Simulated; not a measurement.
## O: geometry relaxation (part 1 of 2)

System: O (3 atoms in the cell).
Method: DFT PBEsol, scalar-relativistic, plane waves, PAW, no spin polarisation.

The structure was made by swapping elements on the sites of another compound; it need not be a known phase. It belongs to a series of runs on one base structure; here: Se -> O on all its sites, cell and atoms relaxed.

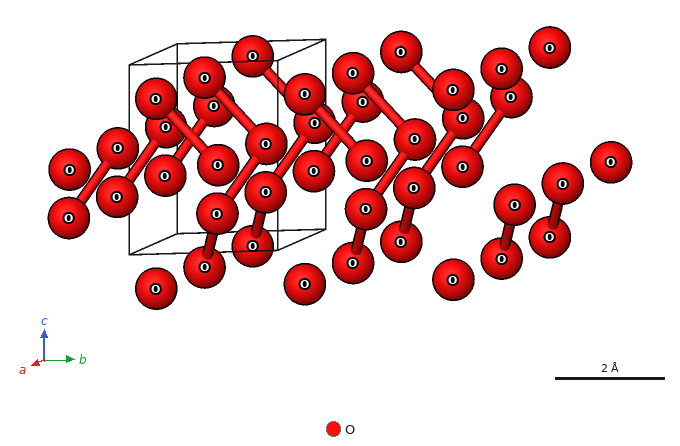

*The structure as given in the input (ball-and-stick view of the cell of the calculation, repeated 3 × 3 × 1, seen slightly off an axis). An atom can appear more than once, as a periodic image.*

Near neighbours in the periodic cell (some may lie outside the picture): O has 2 O at 1.68 Å.

Key numbers

| quantity | value |
| --- | --- |
| outcome | converged |
| space group (tolerance 0.01 Å) | P3₁21 (152) |
| electrons treated | 18 |
| free energy | −1673.8325 eV |
| Fermi energy | 1.310 eV |
| gap on the k-point mesh | 4.05 eV |
| pressure | 0.25 GPa |
| final volume | 42.52 Å³ |
| largest force (length of the vector) at the end | 0.002 eV/Å |
| final cell | a = 4.010 Å, b = 4.010 Å, c = 3.054 Å, α = 90.00°, β = 90.00°, γ = 120.00° |
| hardware | 1 thread of Arm Neoverse V1, 24 GiB of memory available, shared host |
| wall time | 1.8 min |
| peak memory | 0.34 GiB |

Input file
```yaml
crystal:
  lattice:
    - [2.7840893479, 0.0, 0.0]
    - [-1.3920446739, 2.4110921017, 0.0]
    - [0.0, 0.0, 3.5255765068]
  atoms:
    - { symbol: O, position: [0.2486416236, 0.0, 0.3333333333] }
    - { symbol: O, position: [0.0, 0.2486416236, 0.6666666667] }
    - { symbol: O, position: [0.7513583764, 0.7513583764, 0.0] }
basis:
  ecutwfc: 420
kpoints:
  mp_grid: { grid: [12, 12, 6] }
hamiltonian:
  xc: pbesol
scf:
  occupations: { method: gaussian, width: 0.1 }
output:
  forces: true
  stress: true
  eigenvalues: true
relax:
  adjacent_minimum: "off"
  f_tol: 0.05
  max_steps: 60
  cell: { stress_tol: 0.5 }
```

Launch command:
```bash
dft run input.yaml --threads 1 --pin off --max-ram 2560MiB --backend cpu --events-out ev --progress --plain --runs-dir out
```

Output
```
Engine: dft, aarch64-unknown-linux-gnu
Pseudopotentials: kind: paw
Pseudopotential: O, paw, valence charge 6, recommended cutoff 420 eV (normal), O.paw
Functional definition: PBEsol
  exchange = pbesol_x
  correlation = pbesol_c
Crystal: 3 atoms, lattice volume = 23.666 Å³
Basis set: ecut = 420 eV, 467 PW (Γ), exchange–correlation on 40×40×48 points (8 copies of the dense FFT grid, shifted against one another)
Bands: 13, of which v1, the nominal top of the filled ones, is band 9 counted from 1 (8 counted from 0)
Symmetry: 6 space group operations
Space group: P3121 (ITA 152), of the structure as read, at distance tolerance 2.9e-5 Å
k-points: 100 of 864 (time reversal used)
Non-local potential: O, projectors of the file, l = 0: 2, l = 1: 2, l = 2: 1
PAW form: soft (Blöchl's): semilocal exchange-correlation on the pseudo side does not see the compensation charge
PAW frozen core: O, regenerated for the run's functional, and the local potential with it (the file was generated under x = pbe(κ = 0.804, μ = 0.2195149727645171), c = pbe(β = 0.06672455060314922))
PAW one-centre angular grid: O, 110 points (default); XC on 64 Gauss nodes
Initial density: superposition of atomic densities (neutral atoms: chi_scale 0, normalization atom), corrected by the library's trained network
Initial wavefunctions: pseudopotential atomic-orbital guess
Functional: x = pbesol(κ = 0.804, μ = 0.12345679012345678), c = pbesol(β = 0.046)
SCF iter   1: F=—  HF=-1671.264718 eV  |F-HF|=—  |Δ(HF+E_count)|=         —  Δρ=1.76e-2  dr2=3.83e-2  ethr=1.77e-3  ⟨swp⟩=4.7  Hψ=6060  notcnv=0
preconditioner: auto → none  [insulator: Δε(μ)=0.668 eV  Ē_g=14.318 eV  σ=0.100 eV  W_gap=1.00  n_scr=8 (ndim 8)  ℏωp=32.4 eV  f_vac=0.000  D(μ)=0.00/eV (n_scr^D=0)  ε∞_Penn≈6.1]
SCF iter   2: F=—  HF=-1671.250766 eV  |F-HF|=—  |Δ(HF+E_count)|=   1.40e-2  Δρ=4.63e-3  dr2=1.97e-3  ethr=2.13e-4  ⟨swp⟩=3.0  Hψ=3337  notcnv=0
SCF iter   3: F=—  HF=-1671.250626 eV  |F-HF|=—  |Δ(HF+E_count)|=   1.40e-4  Δρ=1.31e-3  dr2=9.86e-5  ethr=1.10e-5  ⟨swp⟩=2.7  Hψ=2249  notcnv=0
SCF iter   4: F=—  HF=-1671.250648 eV  |F-HF|=—  |Δ(HF+E_count)|=   2.17e-5  Δρ=1.12e-4  dr2=1.49e-6  ethr=5.48e-7  ⟨swp⟩=2.0  Hψ=2052  notcnv=0
iter 5 did not close the SCF: its close was put off for the readings that it lacked (scf_convergence_deferred on its scf_iter line)
SCF iter   5: F=-1671.250648 eV  HF=-1671.250648 eV  |F-HF|=4.39e-8  |Δ(HF+E_count)|=   3.11e-7  Δρ=2.06e-5  dr2=3.83e-8  ethr=8.30e-9  ⟨swp⟩=2.3  Hψ=2018  notcnv=0
SCF iter   6: F=-1671.250648 eV  HF=-1671.250648 eV  |F-HF|=9.76e-10  |Δ(HF+E_count)|=   4.94e-8  Δρ=2.69e-6  dr2=6.15e-10  ethr=2.13e-10  ⟨swp⟩=1.4  Hψ=4276  notcnv=0
SCF 1 converged in 6 iterations: F = -1671.250648 eV  dr2 = 6.15e-10
  greatest PAW one-centre occupation: 0.901 electrons in one spin orbital (limit 2), on the O atom at site 2 (counted from 0), in its partial waves of l = 0
relax step   1: F+E_penalty+E_count = -1671.25064820 eV  Δ(F+E_penalty+E_count) = +0.000e0 eV  max|allowed force component| = 3.603e0 eV/Å  Δτ_max = 0.0000 Å  P = -7.041 GPa  Ω = 23.666 Å³  (6 SCF iters, dr2 threshold 1.00e-7 eV, accepted)
Crystal: 3 atoms, lattice volume = 25.105 Å³
Basis set: ecut = 420 eV, 491 PW (Γ), exchange–correlation on 40×40×48 points (8 copies of the dense FFT grid, shifted against one another)
Initial density: handed on by an earlier stage of this run
Initial wavefunctions: those handed on with the density
iter 1 solved again at ethr=5.60e-4 eV; its pass at ethr=3.10e-3 eV (dr2=1.01e-1 eV) is discarded
SCF iter   1: F=—  HF=-1672.149159 eV  |F-HF|=—  |Δ(HF+E_count)|=         —  Δρ=4.37e-2  dr2=1.00e-1  ethr=5.60e-4  ⟨swp⟩=1.0  Hψ=8476  notcnv=0
preconditioner: auto → none  [insulator: Δε(μ)=1.079 eV  Ē_g=14.716 eV  σ=0.100 eV  W_gap=1.00  n_scr=8 (ndim 8)  ℏωp=31.4 eV  f_vac=0.000  D(μ)=0.00/eV (n_scr^D=0)  ε∞_Penn≈5.6]
SCF iter   2: F=—  HF=-1672.121682 eV  |F-HF|=—  |Δ(HF+E_count)|=   2.75e-2  Δρ=1.76e-2  dr2=1.11e-2  ethr=5.56e-4  ⟨swp⟩=3.0  Hψ=2566  notcnv=0
SCF iter   3: F=—  HF=-1672.121276 eV  |F-HF|=—  |Δ(HF+E_count)|=   4.05e-4  Δρ=3.71e-3  dr2=4.29e-4  ethr=6.15e-5  ⟨swp⟩=2.0  Hψ=1890  notcnv=0
SCF iter   4: F=—  HF=-1672.121382 eV  |F-HF|=—  |Δ(HF+E_count)|=   1.06e-4  Δρ=1.56e-4  dr2=1.14e-6  ethr=2.38e-6  ⟨swp⟩=1.0  Hψ=1300  notcnv=0
SCF iter   5: F=—  HF=-1672.121336 eV  |F-HF|=—  |Δ(HF+E_count)|=   4.59e-5  Δρ=1.85e-5  dr2=4.33e-8  ethr=6.34e-9  ⟨swp⟩=2.3  Hψ=2188  notcnv=0
SCF iter   6: F=-1672.121336 eV  HF=-1672.121336 eV  |F-HF|=9.35e-11  |Δ(HF+E_count)|=   1.16e-8  Δρ=5.27e-6  dr2=1.71e-9  ethr=2.41e-10  ⟨swp⟩=2.0  Hψ=3896  notcnv=0
SCF 2 converged in 6 iterations: F = -1672.121336 eV  dr2 = 1.71e-9
  greatest PAW one-centre occupation: 0.896 electrons in one spin orbital (limit 2), on the O atom at site 2 (counted from 0), in its partial waves of l = 0
relax step   2: F+E_penalty+E_count = -1672.12133647 eV  Δ(F+E_penalty+E_count) = -8.707e-1 eV  max|allowed force component| = 3.337e0 eV/Å  Δτ_max = 0.0753 Å  P = -11.818 GPa  Ω = 25.105 Å³  energy of the carried Pulay correction = -1.582e-2 eV  (6 SCF iters, dr2 threshold 3.00e-7 eV, accepted)
[... from here on the SCF iterations and repeated set-up lines of each step are left out, up to the last step ...]
SCF 3 converged in 6 iterations: F = -1672.848520 eV  dr2 = 4.22e-9
relax step   3: F+E_penalty+E_count = -1672.84852016 eV  Δ(F+E_penalty+E_count) = -7.272e-1 eV  max|allowed force component| = 2.704e0 eV/Å  Δτ_max = 0.1414 Å  P = +14.462 GPa  Ω = 25.314 Å³  energy of the carried Pulay correction = -1.805e-2 eV  (6 SCF iters, dr2 threshold 3.00e-7 eV, accepted)
SCF 4 converged in 6 iterations: F = -1673.115174 eV  dr2 = 2.54e-9
relax step   4: F+E_penalty+E_count = -1673.11517390 eV  Δ(F+E_penalty+E_count) = -2.667e-1 eV  max|allowed force component| = 5.994e-1 eV/Å  Δτ_max = 0.0323 Å  P = -8.376 GPa  Ω = 27.391 Å³  energy of the carried Pulay correction = -3.913e-2 eV  (6 SCF iters, dr2 threshold 3.00e-7 eV, accepted)
SCF 5 converged in 6 iterations: F = -1673.190445 eV  dr2 = 3.64e-10
relax step   5: F+E_penalty+E_count = -1673.19044539 eV  Δ(F+E_penalty+E_count) = -7.527e-2 eV  max|allowed force component| = 2.873e-1 eV/Å  Δτ_max = 0.0021 Å  P = +3.740 GPa  Ω = 25.972 Å³  energy of the carried Pulay correction = -2.491e-2 eV  (6 SCF iters, dr2 threshold 3.00e-7 eV, accepted)
SCF 6 converged in 5 iterations: F = -1673.172641 eV  dr2 = 9.06e-9
relax step   6: F+E_penalty+E_count = -1673.17264140 eV  Δ(F+E_penalty+E_count) = +1.780e-2 eV  max|allowed force component| = 3.696e-1 eV/Å  Δτ_max = 0.0207 Å  P = -2.726 GPa  Ω = 27.389 Å³  energy of the carried Pulay correction = -3.911e-2 eV  (5 SCF iters, dr2 threshold 3.00e-7 eV, rejected (line search))
SCF 7 converged in 6 iterations: F = -1673.197216 eV  dr2 = 4.35e-11
relax step   7: F+E_penalty+E_count = -1673.19721578 eV  Δ(F+E_penalty+E_count) = -6.770e-3 eV  max|allowed force component| = 2.495e-3 eV/Å  Δτ_max = 0.0093 Å  P = -0.058 GPa  Ω = 26.664 Å³  energy of the carried Pulay correction = -3.195e-2 eV  (6 SCF iters, accepted)
SCF 8 converged in 6 iterations: F = -1673.433243 eV  dr2 = 3.49e-11
relax step   8: F+E_penalty+E_count = -1673.43324274 eV  Δ(F+E_penalty+E_count) = -2.360e-1 eV  max|allowed force component| = 9.231e-2 eV/Å  Δτ_max = 0.0000 Å  P = +9.229 GPa  Ω = 26.664 Å³  stress off target by 1.35e1 GPa  SCF on the basis re-selected at this cell (its energy is not comparable with the rows above)  (6 SCF iters)
SCF 9 converged in 5 iterations: F = -1673.509932 eV  dr2 = 5.77e-9
relax step   9: F+E_penalty+E_count = -1673.50993222 eV  Δ(F+E_penalty+E_count) = -7.669e-2 eV  max|allowed force component| = 1.197e-2 eV/Å  Δτ_max = 0.0099 Å  P = +7.703 GPa  Ω = 27.663 Å³  energy of the carried Pulay correction = -1.280e-2 eV  (5 SCF iters, dr2 threshold 3.00e-7 eV, accepted)
SCF 10 converged in 5 iterations: F = -1673.571355 eV  dr2 = 3.05e-8
relax step  10: F+E_penalty+E_count = -1673.57135481 eV  Δ(F+E_penalty+E_count) = -6.142e-2 eV  max|allowed force component| = 2.442e-2 eV/Å  Δτ_max = 0.0135 Å  P = +4.060 GPa  Ω = 29.397 Å³  energy of the carried Pulay correction = -4.177e-2 eV  (5 SCF iters, dr2 threshold 3.00e-7 eV, accepted)
SCF 11 converged in 5 iterations: F = -1673.555857 eV  dr2 = 5.04e-8
relax step  11: F+E_penalty+E_count = -1673.55585709 eV  Δ(F+E_penalty+E_count) = +1.550e-2 eV  max|allowed force component| = 6.739e-2 eV/Å  Δτ_max = 0.0181 Å  P = -1.033 GPa  Ω = 31.721 Å³  energy of the carried Pulay correction = -9.227e-2 eV  (5 SCF iters, dr2 threshold 3.00e-7 eV, accepted)
SCF 12 converged in 4 iterations: F = -1673.570323 eV  dr2 = 4.33e-8
relax step  12: F+E_penalty+E_count = -1673.57032346 eV  Δ(F+E_penalty+E_count) = -1.447e-2 eV  max|allowed force component| = 1.204e-3 eV/Å  Δτ_max = 0.0047 Å  P = +0.243 GPa  Ω = 31.160 Å³  energy of the carried Pulay correction = -8.044e-2 eV  (4 SCF iters, dr2 threshold 3.00e-7 eV, accepted)
SCF 13 converged in 6 iterations: F = -1673.700341 eV  dr2 = 7.99e-12
relax step  13: F+E_penalty+E_count = -1673.70034070 eV  Δ(F+E_penalty+E_count) = -1.300e-1 eV  max|allowed force component| = 3.013e-2 eV/Å  Δτ_max = 0.0000 Å  P = +3.295 GPa  Ω = 31.160 Å³  stress off target by 4.94e0 GPa  SCF on the basis re-selected at this cell (its energy is not comparable with the rows above)  (6 SCF iters)
SCF 14 converged in 5 iterations: F = -1673.723180 eV  dr2 = 1.50e-8
relax step  14: F+E_penalty+E_count = -1673.72317971 eV  Δ(F+E_penalty+E_count) = -2.284e-2 eV  max|allowed force component| = 7.759e-2 eV/Å  Δτ_max = 0.0084 Å  P = +2.366 GPa  Ω = 32.429 Å³  energy of the carried Pulay correction = -1.346e-2 eV  (5 SCF iters, dr2 threshold 3.00e-7 eV, accepted)
SCF 15 converged in 5 iterations: F = -1673.710951 eV  dr2 = 5.46e-8
relax step  15: F+E_penalty+E_count = -1673.71095051 eV  Δ(F+E_penalty+E_count) = +1.223e-2 eV  max|allowed force component| = 9.676e-2 eV/Å  Δτ_max = 0.0196 Å  P = +0.220 GPa  Ω = 35.191 Å³  energy of the carried Pulay correction = -5.562e-2 eV  (5 SCF iters, dr2 threshold 3.00e-7 eV, accepted)
SCF 16 converged in 4 iterations: F = -1673.708015 eV  dr2 = 2.26e-8
relax step  16: F+E_penalty+E_count = -1673.70801545 eV  Δ(F+E_penalty+E_count) = +2.935e-3 eV  max|allowed force component| = 1.981e-2 eV/Å  Δτ_max = 0.0004 Å  P = -0.287 GPa  Ω = 35.361 Å³  energy of the carried Pulay correction = -5.896e-2 eV  (4 SCF iters, dr2 threshold 3.00e-7 eV, accepted)
SCF 17 converged in 5 iterations: F = -1673.787871 eV  dr2 = 1.31e-9
relax step  17: F+E_penalty+E_count = -1673.78787139 eV  Δ(F+E_penalty+E_count) = -7.986e-2 eV  max|allowed force component| = 4.158e-2 eV/Å  Δτ_max = 0.0000 Å  P = +0.896 GPa  Ω = 35.361 Å³  stress off target by 1.80e0 GPa  SCF on the basis re-selected at this cell (its energy is not comparable with the rows above)  (5 SCF iters)
SCF 18 converged in 5 iterations: F = -1673.789167 eV  dr2 = 1.04e-8
relax step  18: F+E_penalty+E_count = -1673.78916740 eV  Δ(F+E_penalty+E_count) = -1.296e-3 eV  max|allowed force component| = 1.559e-2 eV/Å  Δτ_max = 0.0087 Å  P = +0.579 GPa  Ω = 36.772 Å³  energy of the carried Pulay correction = -1.293e-2 eV  (5 SCF iters, dr2 threshold 3.00e-7 eV, accepted)
SCF 19 converged in 5 iterations: F = -1673.772301 eV  dr2 = 2.15e-8
relax step  19: F+E_penalty+E_count = -1673.77230070 eV  Δ(F+E_penalty+E_count) = +1.687e-2 eV  max|allowed force component| = 4.622e-2 eV/Å  Δτ_max = 0.0111 Å  P = +0.161 GPa  Ω = 38.646 Å³  energy of the carried Pulay correction = -3.577e-2 eV  (5 SCF iters, dr2 threshold 3.00e-7 eV, accepted)
SCF 20 converged in 5 iterations: F = -1673.817565 eV  dr2 = 5.38e-10
relax step  20: F+E_penalty+E_count = -1673.81756492 eV  Δ(F+E_penalty+E_count) = -4.526e-2 eV  max|allowed force component| = 3.417e-2 eV/Å  Δτ_max = 0.0000 Å  P = +0.658 GPa  Ω = 38.646 Å³  stress off target by 1.04e0 GPa  SCF on the basis re-selected at this cell (its energy is not comparable with the rows above)  (5 SCF iters)
SCF 21 converged in 5 iterations: F = -1673.810262 eV  dr2 = 1.59e-8
relax step  21: F+E_penalty+E_count = -1673.81026159 eV  Δ(F+E_penalty+E_count) = +7.303e-3 eV  max|allowed force component| = 4.194e-3 eV/Å  Δτ_max = 0.0081 Å  P = +0.224 GPa  Ω = 40.273 Å³  energy of the carried Pulay correction = -1.376e-2 eV  (5 SCF iters, dr2 threshold 3.00e-7 eV, accepted)
SCF 22 converged in 6 iterations: F = -1673.801643 eV  dr2 = 4.04e-11
relax step  22: F+E_penalty+E_count = -1673.80164260 eV  Δ(F+E_penalty+E_count) = +8.619e-3 eV  max|allowed force component| = 1.687e-2 eV/Å  Δτ_max = 0.0047 Å  P = +0.038 GPa  Ω = 41.187 Å³  energy of the carried Pulay correction = -2.320e-2 eV  (6 SCF iters, accepted)
SCF 23 converged in 5 iterations: F = -1673.828706 eV  dr2 = 2.22e-10
relax step  23: F+E_penalty+E_count = -1673.82870601 eV  Δ(F+E_penalty+E_count) = -2.706e-2 eV  max|allowed force component| = 1.115e-2 eV/Å  Δτ_max = 0.0000 Å  P = +0.301 GPa  Ω = 41.187 Å³  stress off target by 5.43e-1 GPa  SCF on the basis re-selected at this cell (its energy is not comparable with the rows above)  (5 SCF iters)
SCF 24 converged in 5 iterations: F = -1673.821150 eV  dr2 = 7.75e-9
relax step  24: F+E_penalty+E_count = -1673.82114982 eV  Δ(F+E_penalty+E_count) = +7.556e-3 eV  max|allowed force component| = 5.824e-4 eV/Å  Δτ_max = 0.0063 Å  P = +0.139 GPa  Ω = 42.522 Å³  energy of the carried Pulay correction = -1.039e-2 eV  (5 SCF iters, dr2 threshold 3.00e-7 eV, accepted)
iter 1 solved again at ethr=8.56e-8 eV; its pass at ethr=3.10e-3 eV (dr2=1.54e-5 eV) is discarded
SCF iter   1: F=—  HF=-1673.831757 eV  |F-HF|=—  |Δ(HF+E_count)|=         —  Δρ=4.59e-4  dr2=1.14e-5  ethr=8.56e-8  ⟨swp⟩=3.0  Hψ=10949  notcnv=0
preconditioner: auto → none  [insulator: Δε(μ)=4.045 eV  Ē_g=15.949 eV  σ=0.100 eV  W_gap=1.00  n_scr=8 (ndim 8)  ℏωp=24.2 eV  f_vac=0.312  D(μ)=0.00/eV (n_scr^D=0)  ε∞_Penn≈3.3]
SCF iter   2: F=—  HF=-1673.832335 eV  |F-HF|=—  |Δ(HF+E_count)|=   5.77e-4  Δρ=2.08e-4  dr2=2.04e-6  ethr=6.34e-8  ⟨swp⟩=2.0  Hψ=1918  notcnv=0
SCF iter   3: F=—  HF=-1673.832504 eV  |F-HF|=—  |Δ(HF+E_count)|=   1.69e-4  Δρ=4.88e-5  dr2=1.15e-7  ethr=1.13e-8  ⟨swp⟩=2.1  Hψ=1888  notcnv=0
SCF iter   4: F=-1673.832513 eV  HF=-1673.832513 eV  |F-HF|=2.51e-8  |Δ(HF+E_count)|=   9.16e-6  Δρ=4.28e-6  dr2=2.17e-9  ethr=1.67e-11  ⟨swp⟩=3.0  Hψ=5664  notcnv=0
SCF 25 converged in 4 iterations: F = -1673.832513 eV  dr2 = 2.17e-9
relax step  25: F+E_penalty+E_count = -1673.83251348 eV  Δ(F+E_penalty+E_count) = -1.136e-2 eV  max|allowed force component| = 1.771e-3 eV/Å  Δτ_max = 0.0000 Å  P = +0.245 GPa  Ω = 42.522 Å³  stress off target by 3.61e-1 GPa  SCF on the basis re-selected at this cell (its energy is not comparable with the rows above)  (4 SCF iters)
```

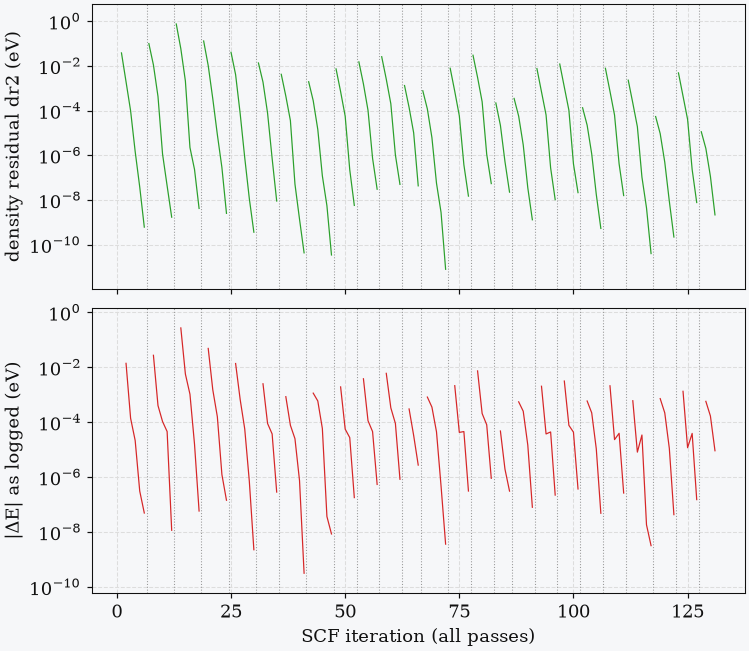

*Convergence of the self-consistent field: density residual dr2 and size of the energy change against the SCF iteration. The dotted lines part the SCF passes of the relaxation: geometry steps, rejected trials and re-solves on a re-selected basis.*

The 25 passes take 4 to 6 iterations each, 131 in all.
